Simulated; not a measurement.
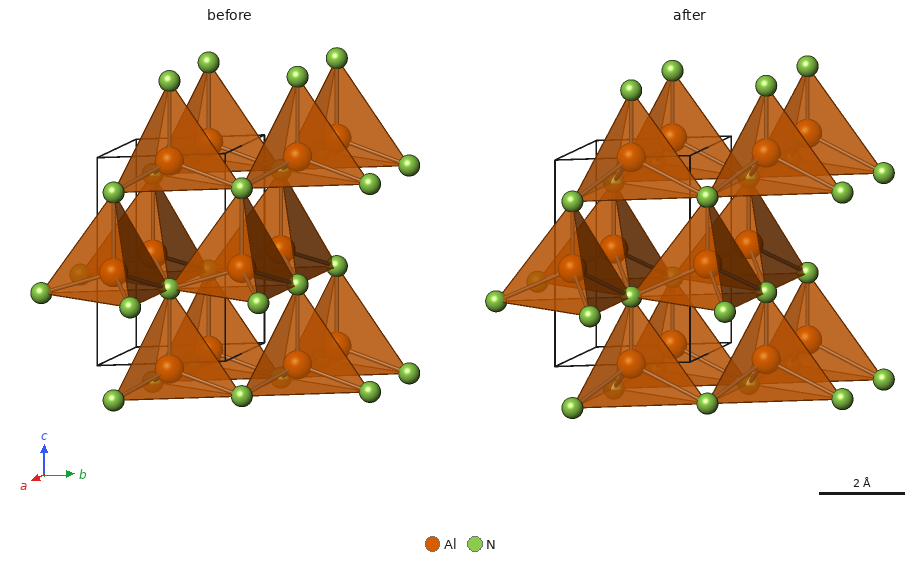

Left: a symmetric starting cell of AlN. Right: the same structure after one change, at the same scale. A polyhedral model of the cell of the calculation, repeated 2 × 2 × 1 with one cell outlined, seen slightly off an axis.

Level of theory: DFT PBE, scalar-relativistic, plane waves, PAW. Set-up: plane-wave cutoff 420 eV; k-point mesh 9 × 9 × 6; occupations gaussian; smearing width 0.02 eV; no spin polarisation.

Question: What was changed?

Answer: The cell is strained by −0.7 % along c and +5.3 % across it (volume +10.2 %) and atoms are displaced by 0.15 Å relative to the cell. No relaxation follows. The starting cell wasn't computed here and needn't be at equilibrium, so the pressure needn't be due to the change alone.

Question: What does the change do?

Answer: The pressure is 7.5 GPa (not all of it need come from the change, since the unchanged cell can be under pressure at this level too). The principal stresses (compression positive) are 66.7 GPa along c and −22.1 GPa across it. The largest forces, 8.4 eV/Å, act on Al and N. The forces point straight back along the displacements (cosine −1.00). Some distances before and after: Al–N 1.917 → 1.606 Å, Al–N 1.885 → 2.081 Å. The space group stays P6_3mc (No. 186).

Timing: the PBE single point behind this (4 atoms in its input) took 9.4 s on one thread (processor not recorded). The command was `dft run input.yaml --threads 1 --pin off --max-ram 1331MiB --backend cpu --events-out ev --progress --plain --runs-dir out`. The program was a development build.
